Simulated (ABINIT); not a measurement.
System: CsCl-type MnPd, space group Pm-3m, 2 atoms in the cell.

```cif
data_structure
_symmetry_space_group_name_H-M 'Pm-3m'
_symmetry_Int_Tables_number 221
_cell_length_a 3.1101
_cell_length_b 3.1101
_cell_length_c 3.1101
_cell_angle_alpha 90.000
_cell_angle_beta 90.000
_cell_angle_gamma 90.000
_cell_volume 30.08
loop_
_atom_site_label
_atom_site_type_symbol
_atom_site_symmetry_multiplicity
_atom_site_Wyckoff_symbol
_atom_site_fract_x
_atom_site_fract_y
_atom_site_fract_z
_atom_site_occupancy
Pd1 Pd 1 b 0.50000 0.50000 0.50000 1
Mn1 Mn 1 a 0.00000 0.00000 0.00000 1
```

Computed with ABINIT: LDA, JTH PAW PBE v2.0, collinear spin, ferromagnetic start, no spin-orbit coupling, 7×7×7 k mesh, 844 eV cutoff, Fermi-Dirac smearing of 0.05 eV.

What will the band structure look like? The path is Γ–X–M–Γ–R–X.

A metal: 2 spin-up and 2 spin-down bands cross the Fermi level along this path. Bands cross the Fermi level on every line of the path. At X the nearest levels lie 0.07 eV below and 0.75 eV above the Fermi level.

The run ends ferromagnetic, with 4.49 μB a cell. The PAW data sets were made with another functional. The magnetic state is the one that this start led to; another may lie lower. The k mesh is thin for a metal, so its Fermi level is uncertain. The cell is at −11 GPa in this functional. The cell comes from a database of computed structures, and whether it is the stable form of this composition wasn't checked. Bands are joined in order of energy, so crossings between the computed points show as kinks or gaps.

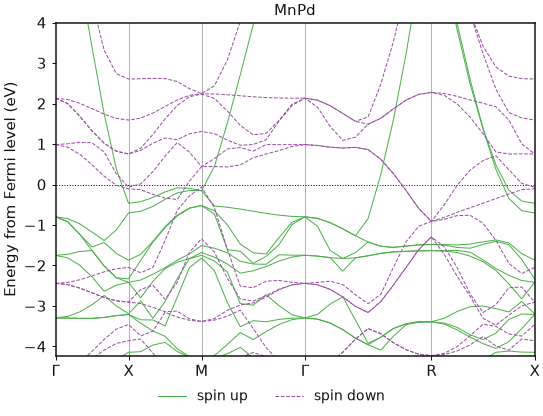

Band structure. Energies are counted from the Fermi level.

Cost: a run of the LDA band structure behind this (2 atoms in its input) took 3 min on one thread of Arm Neoverse V1. The command was `abinit run.abi > log 2>&1`. The host was shared with other jobs, which can slow a run.
